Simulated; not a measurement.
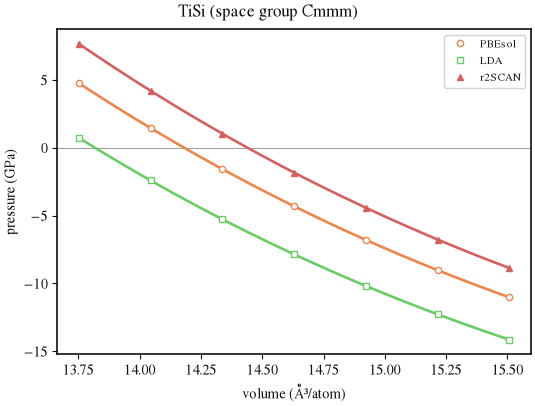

The plot gives the computed pressure against volume, with one curve for each functional, for TiSi (space group Cmmm).

How it was computed, with an electronic-structure code: plane-wave DFT, no spin polarisation; energies at scaled volumes of the given cell, shape and fractions fixed, counted from the fit's minimum, third-order Birch-Murnaghan fit. All runs: no spin polarisation.

k mesh 10×10×7; occupations Fermi–Dirac; smearing width 0.05 eV; potentials built-in PAW.

Settings that differ: PBEsol: density cutoff 1680 eV, wave cutoff 420 eV; LDA: density cutoff 1680 eV, wave cutoff 420 eV; r2SCAN: density cutoff 2000 eV, wave cutoff 500 eV.

Tabulate the plotted points.

PBEsol:
```csv
volume (Å³/atom),pressure (GPa)
13.75,4.76
14.04,1.45
14.34,-1.57
14.63,-4.31
14.92,-6.79
15.22,-9.02
15.51,-11.02
```

LDA:
```csv
volume (Å³/atom),pressure (GPa)
13.75,0.73
14.04,-2.41
14.34,-5.27
14.63,-7.85
14.92,-10.18
15.22,-12.27
15.51,-14.14
```

r2SCAN:
```csv
volume (Å³/atom),pressure (GPa)
13.75,7.66
14.04,4.20
14.34,1.04
14.63,-1.83
14.92,-4.42
15.22,-6.76
15.51,-8.86
```

Limits of the calculation: the atomic fractions, and in a volume scan the shape, are frozen while scaling, which makes layered, chain and framework solids too stiff.

Cost: 24 timed runs behind this (inputs of 2 atoms) took 1.4 to 30 s of wall time each (median 1.9 s), on 2 threads of Arm Neoverse V1. Among them: LDA single point (7 runs), 1.4 to 2 s each; r2SCAN single point (7 runs), 3.2 to 5.2 s each; PBEsol equation of state, 12 s; r2SCAN equation of state, 30 s. The times give a sense of scale, and aren't a controlled comparison. The hosts were shared, and the program was a development build.
